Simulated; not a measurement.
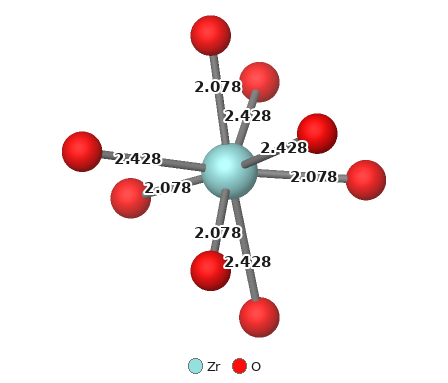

The surroundings of site Zr1 (at 0.500, 0.500, 0.500) in ZrO2 (P4_2/nmc), with bond lengths in Å.

The cell is taken from the geometry relaxed with DFT PBE, scalar-relativistic, plane waves, PAW; the starting structure was generated, so it need not be a known form of this composition.

```
CELL_PARAMETERS angstrom
3.62049 0.00000 0.00000
0.00000 3.62049 0.00000
0.00000 0.00000 5.27871
ATOMIC_POSITIONS crystal
Zr 0.50000 0.50000 0.50000
Zr 0.00000 0.00000 0.00000
O 0.00000 0.50000 0.69335
O 0.50000 0.00000 0.80665
O 0.50000 0.00000 0.30665
O 0.00000 0.50000 0.19335
```

Bond valence s = exp((R0 − d)/b), R0 fitted to published crystal structures with b = 0.37 Å; R0 in Å: Zr4+–O 1.933.

### Calculate the bond-valence sum of Zr1 from the bonds drawn.

4 × 0.676 + 4 × 0.262 = 3.75 v.u., against a formal valence of 4: underbonded (bonds long for this ion) by 0.25.

### And over the whole structure?

```tsv
site	x, y, z	formal valence	bond-valence sum	difference
Zr1	0.500, 0.500, 0.500	+4	3.80	-0.20
O1	0.000, 0.500, 0.693	−2	1.90	-0.10
```

These sums include all anions within 5 Å. The global instability index (root mean square of the differences over all atoms) is 0.14 v.u.: moderate strain, common in real structures. Cells relaxed with PBE tend to have slightly long bonds, which would lower such sums; a cell held at other lengths needn't follow.

Cost: the PBE cell relaxation behind this (6 atoms in its input) took 17 s of wall time on one thread of Arm Neoverse V2, with a peak memory of 0.35 GiB. Command: `dft run input.yaml --threads 1 --pin off --max-ram 2560MiB --backend cpu --events-out ev --progress --plain --runs-dir out`. The host was shared, and the program was a development build.
